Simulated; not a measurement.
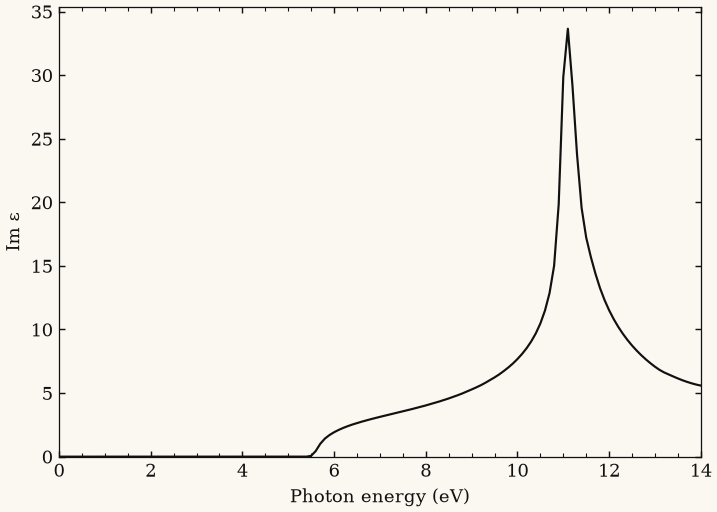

Imaginary part of the dielectric function from interband transitions, 18×18×18 mesh, 0.1 eV broadening.

System: C, space group Fd-3m, 2 atoms in the cell.

```cif
data_structure
_symmetry_space_group_name_H-M 'Fd-3m:1'
_symmetry_Int_Tables_number 227
_cell_length_a 3.5716
_cell_length_b 3.5716
_cell_length_c 3.5716
_cell_angle_alpha 90.000
_cell_angle_beta 90.000
_cell_angle_gamma 90.000
_cell_volume 45.56
loop_
_atom_site_label
_atom_site_type_symbol
_atom_site_symmetry_multiplicity
_atom_site_Wyckoff_symbol
_atom_site_fract_x
_atom_site_fract_y
_atom_site_fract_z
_atom_site_occupancy
C1 C 8 a 0.50000 0.00000 0.50000 1
```

Method: DFT PBE, scalar-relativistic, plane waves, PAW, no spin polarisation, 12×12×12 k mesh, 420 eV cutoff.

**Where does absorption set in?**

The smallest direct gap is 5.58 eV; Im ε reaches a twentieth of its peak at about 5.9 eV.

**Where are the main peaks of Im ε?**

The most prominent peaks of Im ε lie at 11.1 eV (34).

Independent particles: no excitons or local fields.

Run time: the PBE single point behind this (2 atoms in its input) took 6.2 s on one thread of Intel Xeon 6975P-C (Granite Rapids), with a peak memory of 0.62 GiB. The host was shared with other jobs. The program was a development build.
